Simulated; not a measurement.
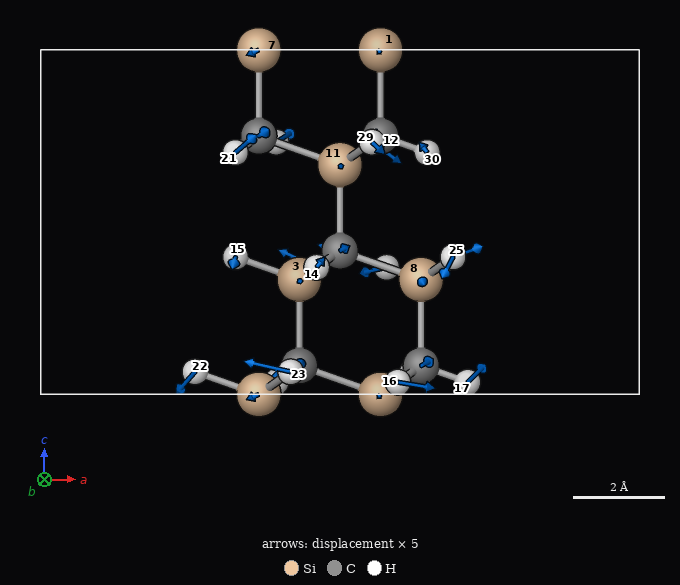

This is a relaxation of a wire of composition SiH3C. The starting structure is drawn; blue arrows show the displacements (the part carried along by the change of the cell is left out), magnified 5 times.

Style: ball-and-stick. Shown: the cell of the calculation, with the vacuum cut short, along the b axis.

Case: wire along [1 1 1], 12 atoms a period, capped with H.

Computed with an electronic-structure code, DFT PBE, scalar-relativistic, plane waves, PAW. Settings: plane-wave cutoff 420 eV; k-point mesh 1 × 1 × 5; occupations gaussian; smearing width 0.05 eV; no spin polarisation; cell relaxed at fixed a, b, alpha, beta, gamma; force threshold 0.02 eV/Å; at most 45 steps.

**What did the optimiser do to the structure, and how much energy did it gain?**

After 6 accepted moves (9 points after the start) the energy has fallen by 0.251 eV per cell of the calculation. Largest force component: 0.88 eV/Å at the start, 0.0025 eV/Å at the end. The line search rejected the trial steps at points 4, 7 of the run, counted from 0. At 1 point the geometry stayed and the basis and grid were re-selected for the new cell (energy shift of 11.5 meV per cell of the calculation at most each time). The largest moves relative to the centre of the atoms, 0.22 Å, are those of H atoms. By element the largest moves are H 0.22 Å, C 0.11 Å, Si 0.07 Å. Along the periodic axis the drawn cell goes c 7.586 → 7.741 Å (+2.0 %). Among the contacts that change: C–H 1.090 → 1.105 Å, H–Si 1.490 → 1.499 Å, C–Si 1.896 → 1.890 Å. Bond angles that change, for instance: Si–C–Si 109.5° → 114.7°, C–Si–C 109.5° → 112.8°, Si–C–H 109.5° → 106.2°. Cost: 41 s on 4 threads of AMD EPYC 9R45 96-Core Processor (Zen 5) (shared host), peak memory 2 GiB.
